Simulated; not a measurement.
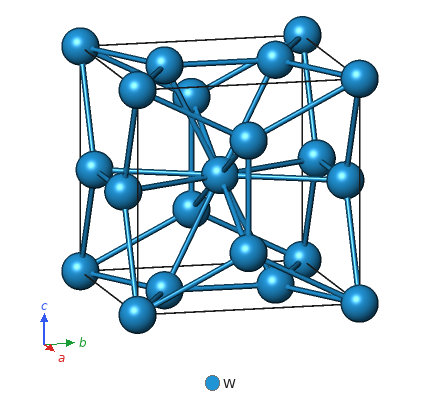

W (Pm-3n, No. 223): the end point of a relaxation with DFT, PBEsol, plane waves (420 eV) with PAW, scalar-relativistic.

```cif
data_structure
_symmetry_space_group_name_H-M 'Pm-3n'
_symmetry_Int_Tables_number 223
_cell_length_a 5.0315
_cell_length_b 5.0315
_cell_length_c 5.0315
_cell_angle_alpha 90.000
_cell_angle_beta 90.000
_cell_angle_gamma 90.000
_cell_volume 127.38
loop_
_atom_site_label
_atom_site_type_symbol
_atom_site_symmetry_multiplicity
_atom_site_Wyckoff_symbol
_atom_site_fract_x
_atom_site_fract_y
_atom_site_fract_z
_atom_site_occupancy
W1 W 2 a 0.00000 0.00000 0.00000 1
W2 W 6 c 0.00000 0.50000 0.25000 1
```

**What will a Z-contrast image along [110] show? The image is simulated as a sum over atoms of Z^1.6, blurred by a 0.50 Å probe (no channelling). The probe carries 15 % of its weight in a tail 2.5 times as wide.**

The columns repeat on a rectangular net of 2.52 × 3.56 Å (plane group p2mm). All columns are alike (W). The shortest distance between visible columns is 0.89 Å in projection. Along the beam the structure repeats every 7.12 Å (by the cell; the image doesn't show it).

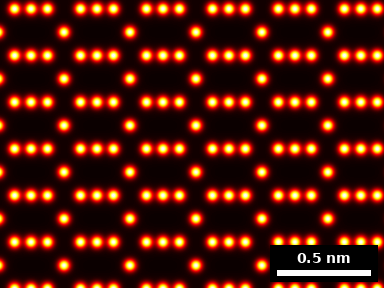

The simulated image.

Timing: the PBEsol relaxation behind this (8 atoms in its input) took 8 s of wall time on 4 threads of Intel Xeon Platinum 8259CL (Skylake/Cascade Lake), with a peak memory of 0.59 GiB. Command: `dft run input.yaml --threads 4 --pin off --max-ram 8192MiB --backend cpu --events-out ev --progress --plain --runs-dir out`. The host was shared with other jobs. The program was a development build.
